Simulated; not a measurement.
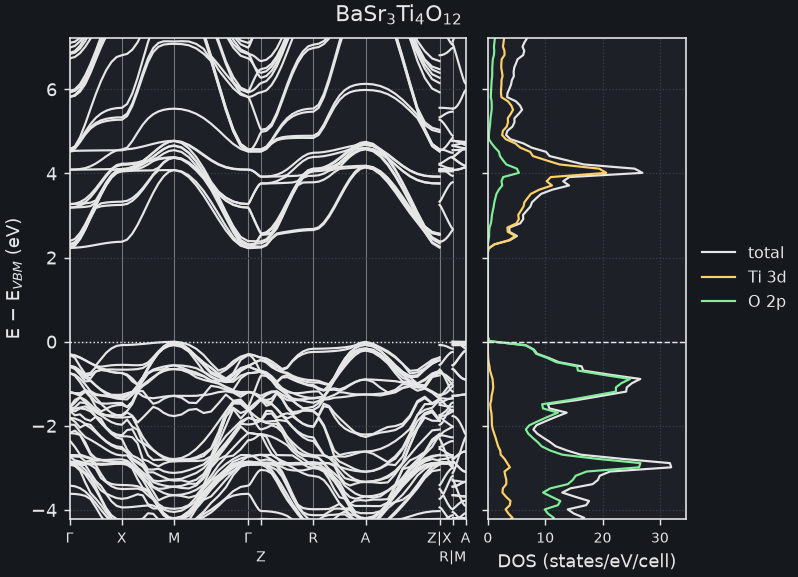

Band structure and density of states. Energies are counted from the top of the valence band. The partial curves are projected on Löwdin-orthogonalised atomic shells.

Structure: BaSr3Ti4O12, space group P4/mmm, 20 atoms in the cell.

Computed with an electronic-structure code: DFT r2SCAN, scalar-relativistic, plane waves, PAW, no spin polarisation, 8×8×2 k mesh, 500 eV cutoff, Gaussian smearing of 0.02 eV.

Q: What does the band structure say about the gap?

A: A semiconductor. The gap along this path is 2.23 eV and indirect, from the valence-band top at M to the conduction-band bottom at Γ; the smallest direct gap is 2.46 eV, at X.

Q: How many bands meet at the valence-band top?

A: The top valence level at M is a single band, not degenerate (spin aside). The next level lies only 0.01 eV lower.

Cost: the r2SCAN single point behind this (20 atoms in its input) needed 3.5 min (wall time) on 4 threads of Intel Xeon at 2.5 GHz (Skylake/Cascade Lake), with a peak memory of 2.9 GiB. The host was shared, and the program was a development build.
